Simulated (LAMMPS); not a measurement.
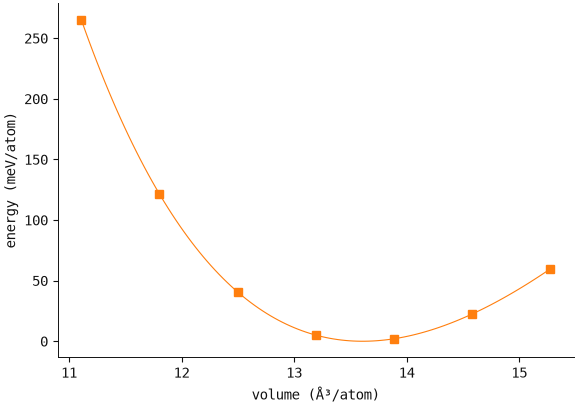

Plotted: energy against volume.

Computed with LAMMPS 22 Jul 2025 update 4: interatomic potential or force field; energies at scaled volumes of the given cell, shape and fractions fixed unless a setting frees them, counted from the fit's minimum, third-order Birch-Murnaghan fit.

Q: For which of these solids was it computed?
A. CaO, Fm-3m (No. 225)
B. CuNi, R-3m (No. 166)
C. Zr₂Cu, I4/mmm (No. 139)

A: A, CaO: energy from 2 meV/atom to 265 meV/atom, V0 13.61 Å³/atom, B0 120 GPa. The others give: CuNi, energy from 0.25 meV/atom to 81.90 meV/atom, V0 11.4 Å³/atom, B0 163 GPa; Zr₂Cu, energy from 0.61 meV/atom to 68.38 meV/atom, V0 18.37 Å³/atom, B0 107 GPa.

For CuNi, limits of the calculation: cross terms by mixing rule; shape and atomic fractions are frozen while scaling, which makes layered, chain and framework solids too stiff.

For Zr₂Cu, limits of the calculation: cross terms by mixing rule; shape and atomic fractions are frozen while scaling, which makes layered, chain and framework solids too stiff.

Cost: 3 timed runs behind this needed 0.08 to 0.22 s of wall time each, on one thread of various Arm Neoverse and Intel Xeon processors. Launch command of the longest: `lmp -in in.lammps -log none -nocite`. The hosts were shared with other jobs.
